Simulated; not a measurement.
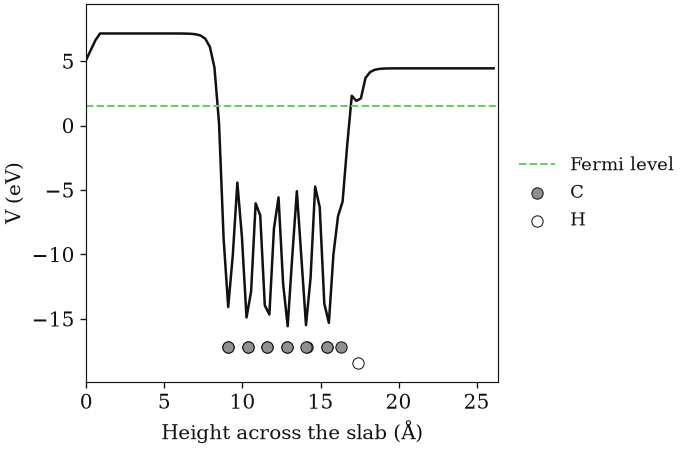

Plane-averaged electrostatic potential energy of an electron across the slab; circles at the bottom mark the heights of the atoms (positions after relaxation).

The input:

```
crystal:
  lattice:
    - [2.5129226041, 0.0, 0.0]
    - [0.0, 3.5538092279, 0.0]
    - [0.0, 0.0, 26.3823065103]
  atoms:
    - { symbol: C, position: [0.5, 0.0, 0.3221856283] }
    - { symbol: C, position: [0.0, 0.25, 0.3221856283] }
    - { symbol: C, position: [0.0, 0.5, 0.3698107782] }
    - { symbol: C, position: [0.5, 0.75, 0.3698107782] }
    - { symbol: C, position: [0.5, 0.0, 0.4174359281] }
    - { symbol: C, position: [0.0, 0.25, 0.4174359281] }
    - { symbol: C, position: [0.0, 0.5012213661, 0.4648500534] }
    - { symbol: C, position: [0.5, 0.7487786339, 0.4648500534] }
    - { symbol: C, position: [0.5, 0.0097937658, 0.5137244335] }
    - { symbol: C, position: [0.0, 0.2402062342, 0.5137244335] }
    - { symbol: C, position: [0.0, 0.5296167303, 0.5536885515] }
    - { symbol: C, position: [0.5, 0.7203832697, 0.5536885515] }
    - { symbol: C, position: [0.0, 0.5296167303, 0.6113029227], spin: 1.0 }
    - { symbol: H, position: [0.0, 0.5296167303, 0.6529975334] }
basis:
  ecutwfc: 420
kpoints:
  mp_grid: { grid: [11, 8, 1] }
hamiltonian:
  xc: pbesol
scf:
  occupations: { method: gaussian, width: 0.05 }
output:
  forces: true
  eigenvalues: true
  populations: true
  write_density: true
  write_potential: true
  elf: true
  volumetric_format: npy
magnetization:
  spin_polarized: true
relax:
  adjacent_minimum: "off"
  f_tol: 0.03
  max_steps: 70
  constraints: [{ sites: [0, 1, 2, 3, 4, 5] }]
efield:
  axis: 3
  dipole_correction: true
  ramp_width: 0.04
```

Launched with:
```bash
dft run input.yaml --threads 1 --pin off --max-ram 3072MiB --backend cpu --events-out ev --progress --plain --runs-dir out
```

**Read off the work function of each face.**

The work function is 2.96 eV at the right face and 5.67 eV at the left.

**Do the two faces differ, and what does that say about the slab's dipole?**

The vacuum level is 2.71 eV higher at the left than at the right, so the slab carries a dipole along its normal; the ramp in the vacuum, at or near the edge of the plot, is the dipole correction that keeps each side flat. Atoms held fixed in the relaxation can make the faces differ, or add to their difference.

**How thick are slab and vacuum?**

The outermost atoms are 8.3 Å apart, which leaves 18.0 Å of vacuum in a cell 26.4 Å high.

Some starting moments didn't survive the run.

The PBEsol relaxation behind this (14 atoms in its input) needed 16 min of wall time on one thread (processor not recorded). The program was a development build.
